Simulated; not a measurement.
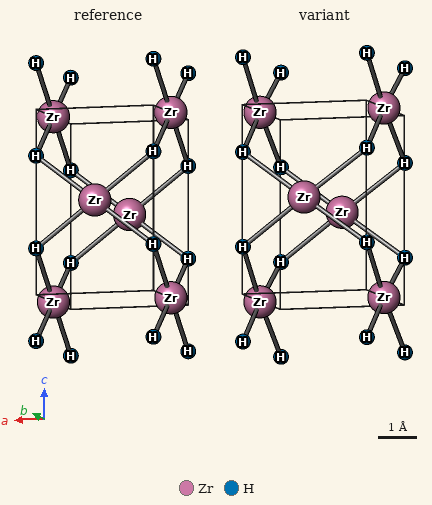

Left: a symmetric starting cell of ZrH. Right: the same structure after one change, at the same scale. The picture is a ball-and-stick view of the cell of the calculation, seen from a free direction.

Computed with DFT PBEsol, scalar-relativistic, plane waves, PAW. Set-up: plane-wave cutoff 420 eV; k-point mesh 12 × 12 × 8; occupations gaussian; smearing width 0.1 eV; no spin polarisation.

Question: Which change leads from the left to the right?

Answer: The cell is strained by +6.5 % along [1 1 0], +4.0 % along [1 −1 0], +2.2 % along c (volume +13.2 %) and atoms are displaced by up to 0.04 Å (root mean square over those that move 0.03 Å) relative to the cell. No relaxation follows. The starting cell wasn't computed here and needn't be at equilibrium, so the pressure needn't be due to the change alone.

Question: What does the change do?

Answer: The pressure is −13.5 GPa (not all of it need come from the change, since the unchanged cell can be under pressure at this level too). The principal stresses (compression positive) are −12.1 GPa along c, −13.9 GPa along [1 −1 0], −14.4 GPa along [1 1 0]. The largest forces, 0.17 eV/Å, act on 2 Zr atoms of the calculation's cell. The forces point straight back along the displacements (cosine −0.98). Some distances before and after: H–Zr 2.039 → 2.117 to 2.133 Å. The space group (tolerance 0.01 Å) goes from P4_2/mmc (No. 131) to Ama2 (No. 40).

The PBEsol single point behind this (4 atoms in its input) needed 19 s of wall time on one thread (processor not recorded). The command was `dft run input.yaml --threads 1 --pin off --max-ram 1331MiB --backend cpu --events-out ev --progress --plain --runs-dir out`. The program was a development build.
